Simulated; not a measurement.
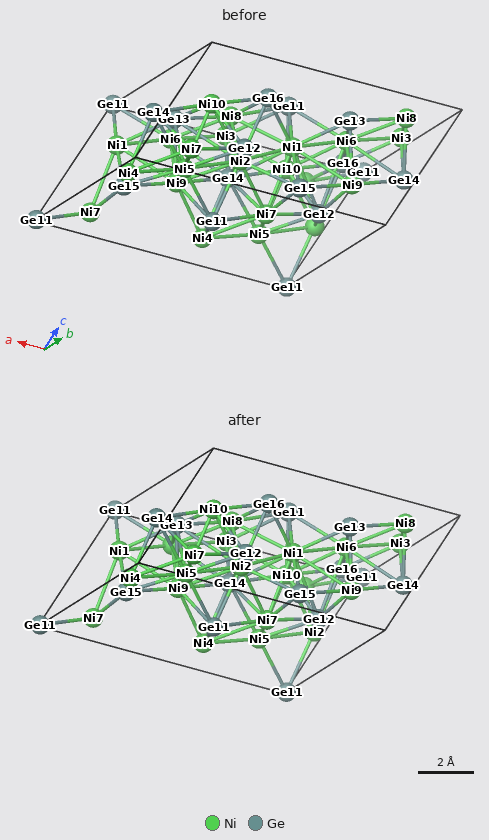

The structure of crystalline Ni5Ge3 (set up in C2) before (top) and after (bottom) a relaxation, at one scale.

The picture is a ball-and-stick view of the conventional cell (2 times the calculation's cell), seen from a free direction. Lengths and directions refer to the drawn axes.

All numbers below come from DFT r2SCAN, scalar-relativistic, plane waves, PAW.

Input file:
```yaml
crystal:
  lattice:
    - [5.44409, -3.36078, 0.0]
    - [5.44409, 3.36078, 0.0]
    - [-3.332607, 0.0, 5.422839]
  atoms:
    - { symbol: Ni, position: [0.748547, 0.10535, 0.602685] }
    - { symbol: Ni, position: [0.89465, 0.251453, 0.397315] }
    - { symbol: Ni, position: [0.415329, 0.737157, 0.900573] }
    - { symbol: Ni, position: [0.262843, 0.584671, 0.099427] }
    - { symbol: Ni, position: [0.075129, 0.410971, 0.23702] }
    - { symbol: Ni, position: [0.589029, 0.924871, 0.76298] }
    - { symbol: Ni, position: [0.828937, 0.83033, 0.173941] }
    - { symbol: Ni, position: [0.16967, 0.171063, 0.826059] }
    - { symbol: Ni, position: [0.33831, 0.004416, 0.342001] }
    - { symbol: Ni, position: [0.995584, 0.66169, 0.657999] }
    - { symbol: Ge, position: [0.977537, 0.022463, 0.0] }
    - { symbol: Ge, position: [0.664018, 0.632009, 0.294742] }
    - { symbol: Ge, position: [0.367991, 0.335982, 0.705258] }
    - { symbol: Ge, position: [0.199264, 0.800736, 0.5] }
    - { symbol: Ge, position: [0.492864, 0.197702, 0.199919] }
    - { symbol: Ge, position: [0.802298, 0.507136, 0.800081] }
basis:
  ecutwfc: 500
kpoints:
  mp_grid: { grid: [8, 8, 8] }
hamiltonian:
  xc: r2scan
scf:
  occupations: { method: gaussian, width: 0.1 }
output:
  forces: true
  stress: true
  eigenvalues: true
relax:
  adjacent_minimum: "off"
  f_tol: 0.005
  max_steps: 80
  cell: { stress_tol: 0.05 }
```

Command:
```bash
dft run input.yaml --threads 4 --pin off --max-ram 10240MiB --backend cpu --events-out ev --progress --plain --runs-dir out
```

Question: Describe what moved and what it gained.

Answer: The run was cut off at its time limit before it had confirmed the relaxation, so the last structure need not be the relaxed one. Over 2 geometry steps the energy falls by 6.2 meV per atom. The largest force component goes from 0.19 to 0.059 eV/Å. Pressure: −4.36 GPa at the start and 0.29 GPa at the end. The atom that moves furthest relative to the cell is Ge14 (0.038 Å along +b). Largest moves by element: Ge 0.038 Å, Ni 0.027 Å. The volume changes by −2.5 %, with a 10.888 → 10.722 Å (−1.5 %), b 6.722 → 6.680 Å (−0.6 %), c 6.365 → 6.302 Å (−1.0 %), β 121.6° → 121.0°. Near-neighbour distances that change, for instance: Ni1–Ge14 2.837 → 2.784 Å, Ni5–Ge13 2.849 → 2.801 Å, Ni3–Ni4 2.561 → 2.513 Å, Ni7–Ge12 2.471 → 2.425 Å. The space group stays C2 (No. 5).

Limits of the set-up: an element that often carries a moment was run without spin polarisation.

Timing: the r2SCAN cell relaxation behind this (16 atoms in its input) was stopped at its time limit after 37 min of wall time on 4 threads of Intel Xeon at 2.5 GHz (Skylake/Cascade Lake), with a peak memory of 4.4 GiB. The host was shared with other jobs. The program was a development build.
